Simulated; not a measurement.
BiTe (space group Fm-3m, No. 225). Coordinates: a calculation's input that goes back to an entry of the Crystallography Open Database (an earlier step may have relaxed or displaced it).

```yaml
crystal:
  lattice:
    - [6.47000, 0.00000, 0.00000]
    - [0.00000, 6.47000, 0.00000]
    - [0.00000, 0.00000, 6.47000]
  atoms:
    - { symbol: Bi, position: [0.00000, 0.00000, 0.00000] }
    - { symbol: Te, position: [0.50000, 0.00000, 0.00000] }
    - { symbol: Bi, position: [0.00000, 0.50000, 0.50000] }
    - { symbol: Te, position: [0.50000, 0.50000, 0.50000] }
    - { symbol: Bi, position: [0.50000, 0.00000, 0.50000] }
    - { symbol: Te, position: [0.00000, 0.00000, 0.50000] }
    - { symbol: Bi, position: [0.50000, 0.50000, 0.00000] }
    - { symbol: Te, position: [0.00000, 0.50000, 0.00000] }
```

Bonds are taken as Bi–Te below 3.6 Å; no other contact counts. Atoms with one bond or none are removed and atoms with two bonds are replaced by edges, until no such atom is left.

Derive the underlying net.

The result is a uninodal 6-connected, three-periodic net: Bi and Te are 6-connected nodes. It is the pcu net, known from NaCl, ReO3 and the B-X framework of perovskite. It is a single net, without interpenetration.

| node | links | point symbol | coordination sequence |
| --- | --- | --- | --- |
| Bi and Te | 6 | 4¹²·6³ | 6 18 38 66 |

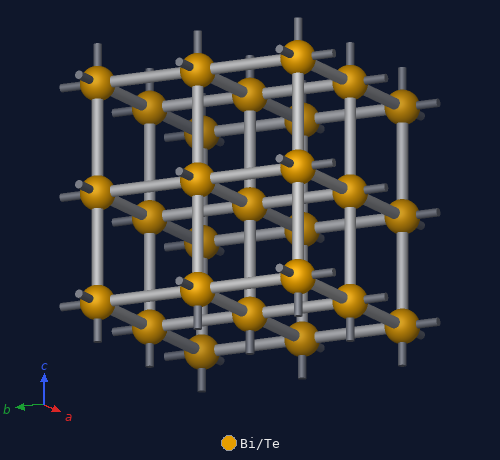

Nodes are coloured by topological kind. Edges to nodes outside the piece are drawn as stubs.

Time and hardware: a run of the PBEsol single point behind this (2 atoms in its input) took 8.7 s of wall time on one thread of Intel Xeon Platinum 8259CL (Skylake/Cascade Lake), with a peak memory of 0.47 GiB. Command: `dft run input.yaml --threads 1 --pin off --max-ram 2560MiB --backend cpu --events-out ev --progress --plain --runs-dir out`. The host was shared, so the time is rough. The program was a development build.
